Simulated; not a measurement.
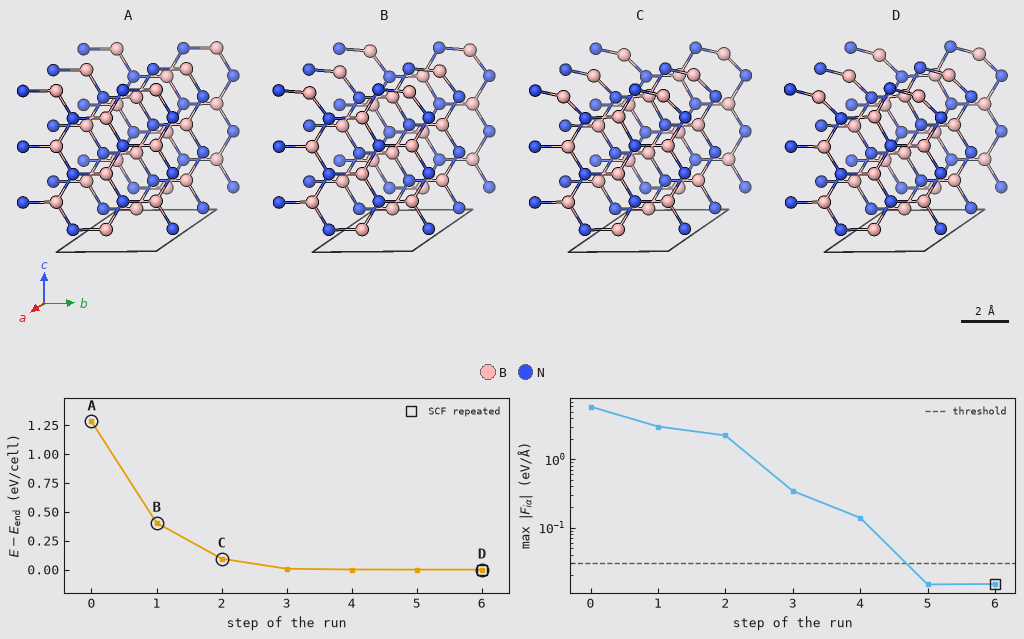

Frames of a constrained relaxation of a slab of composition BN (cut from the R3m phase), marked on the history of the run. The picture is a ball-and-stick view of the 2 × 1 repeat of the cell, outlined in the plane, without the vacuum, seen slightly off an axis.

Case: clean slab, lower half held. The slab is the (1 1 0) face of BN. 6 atoms are held fixed.

These are results of DFT PBEsol, scalar-relativistic, plane waves, PAW, not measurements. (plane-wave cutoff 420 eV; k-point mesh 8 × 7 × 1; occupations gaussian; smearing width 0.05 eV; no spin polarisation; dipole correction; atoms relaxed in a fixed cell; force threshold 0.03 eV/Å; at most 70 steps)

Describe the path.

Answer. The atom that moves furthest is a B atom (0.37 Å at 40° to the normal (−c side)). Largest moves by element: B 0.37 Å, N 0.09 Å. The lattice vectors keep their values. Some distances before and after: B–B 2.504 → 2.117 Å, B–N 1.446 → 1.301 Å, B–N 1.446 → 1.379 Å, B–N 1.446 → 1.486 Å. Among the angles between lasting bonds that change: N–B–N 120.0° → 150.8°, B–N–B 120.0° → 101.7°, B–N–B 120.0° → 104.8°. Over 5 accepted moves (6 points after the start) the energy falls by 1.283 eV per cell of the calculation. Largest force component left free by the constraints: 5.9 eV/Å at the start, 0.015 eV/Å at the end. 1 step only repeated the SCF at the same geometry. From step 0 to 1: a B atom moves most (0.17 Å), energy −0.878 eV per cell of the calculation. From step 1 to 2: a B atom moves most (0.20 Å), energy −0.310 eV per cell of the calculation. From step 2 to 6: an N atom moves most (0.07 Å), energy −95.0 meV per cell of the calculation.

Run time: a run of the PBEsol relaxation behind this (12 atoms in its input) needed 2 min (wall time) on one thread of Intel Xeon 6975P-C (Granite Rapids), with a peak memory of 0.68 GiB. Command: `dft run input.yaml --threads 1 --pin off --max-ram 2560MiB --backend cpu --events-out ev --progress --plain --runs-dir out`. The host was shared, so the time is rough. The program was a development build.
